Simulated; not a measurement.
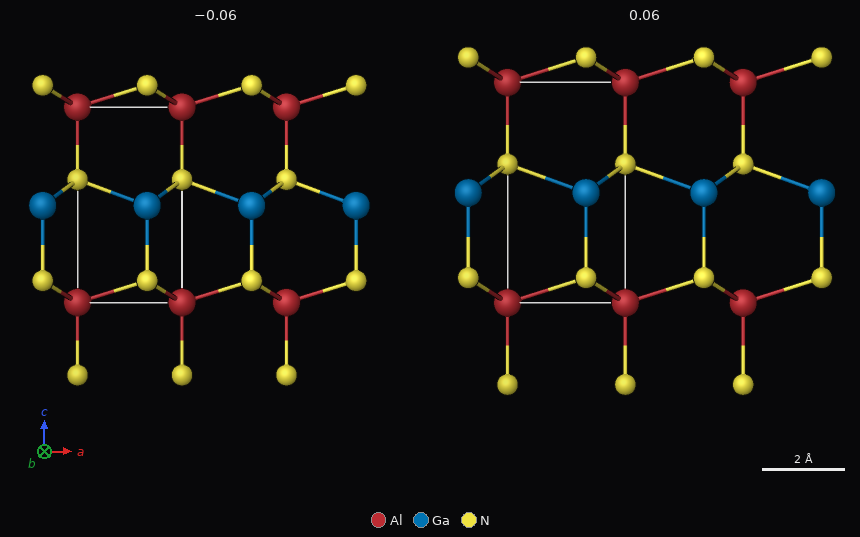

Crystalline AlGaN2 (set up in P3m1), under equal strain along all axes (cell held, atoms relaxed), with energies (extrapolated to zero smearing) counted from the relaxed crystal, which is the row at zero. The picture shows the first and the last member. A ball-and-stick model of the cell of the calculation, repeated 2 × 1 × 1 with one cell outlined, seen along the b axis.

Computed with an electronic-structure code: DFT r2SCAN, scalar-relativistic, plane waves, PAW. (plane-wave cutoff 500 eV; k-point mesh 12 × 12 × 6; occupations gaussian; smearing width 0.02 eV; no spin polarisation; atoms relaxed in a fixed cell; force threshold 0.008 eV/Å)

```
strain  energy (meV/atom)  a (Å)  c (Å)  band gap (eV)
 −0.06             271.85  2.955  4.787           4.81
 −0.04                  ?      ?      ?              ?
 −0.02              26.63  3.080  4.991           3.85
   0.0               0.00  3.143  5.093           3.39
  0.02              23.53  3.206  5.195           2.95
  0.04              88.62  3.269  5.297           2.52
  0.06             187.81  3.332  5.399           2.10
```

Q: Estimate the missing row from the others, and compare with the calculation.

A: A parabola through three neighbouring rows (−0.06, −0.02, 0.0) gives, with Lagrange weights, (0.3333)(271.85) + (1.0000)(26.63) + (−0.3333)(0.00) = 117.24 meV/atom. The calculation gives 113.40 meV/atom (a = 3.018 Å, c = 4.889 Å). The estimate is 3.84 meV/atom too high. For the gap a parabola through the rows −0.06, −0.02, 0.0 gives 4.32 eV, and the calculation 4.33 eV (semilocal gaps, lower than measured ones as a rule). From the first member to the last: Ga–N 1.843 → 2.086 Å, Al–N 1.787 → 2.019 Å, Ga–N 1.820 → 2.047 Å.

The whole series:

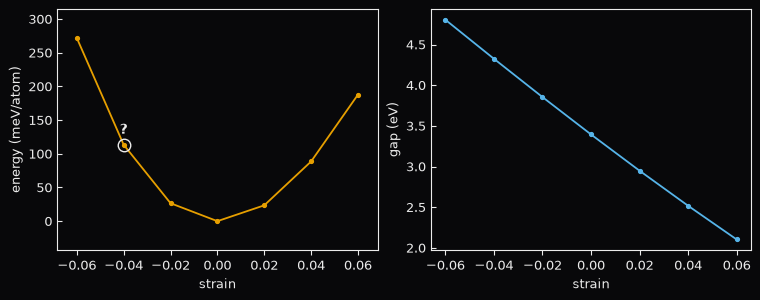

Whether another phase lies lower wasn't checked.

Wall times with 4 atoms in the input, where recorded: r2SCAN single point, 16 s; r2SCAN relaxation (6 runs), 50 to 77 s each. They ran on one thread of Arm Neoverse V1. Launch command: `dft run input.yaml --threads 1 --pin off --max-ram 2560MiB --backend cpu --events-out ev --progress --plain --runs-dir out`. This isn't a like-for-like benchmark. The hosts were shared with other jobs. The program was a development build.
